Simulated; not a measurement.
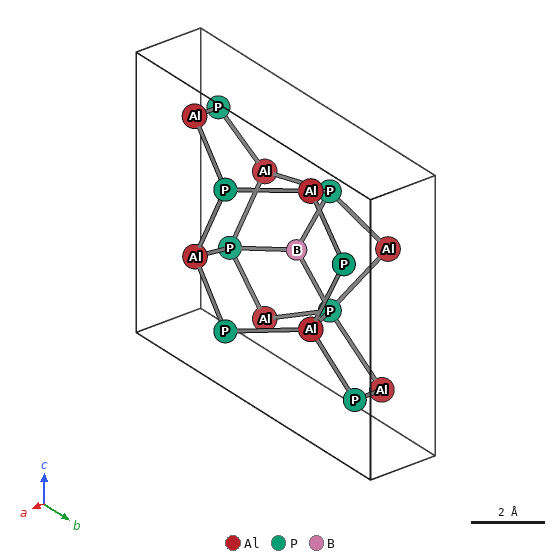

Crystal structure, ball-and-stick style, seen slightly off an axis. Lines trace the edges of the supercell. The host is AlP, in a cell of 16 sites, and the cell carries a charge of +1.

Question: What kind of defect was put in?

Answer: An interstitial boron atom. It is bonded to three P in a trigonal planar arrangement at about 1.9 Å.

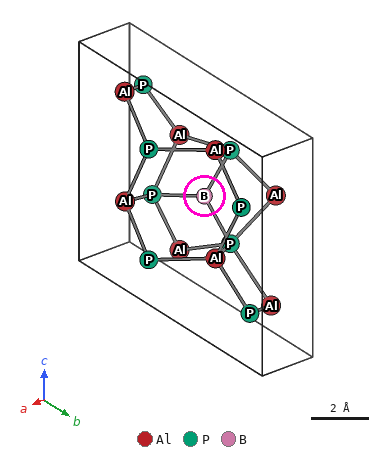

The same cell with a ring at the defect's site.

The atoms were relaxed in the host's cell with the program, DFT PBE, scalar-relativistic, plane waves, PAW.

Run time: the PBE relaxation behind this (17 atoms in its input) needed 47 s on 4 threads of Intel Xeon at 2.5 GHz (Skylake/Cascade Lake), with a peak memory of 0.44 GiB. The machine was shared, and the program was a development build.
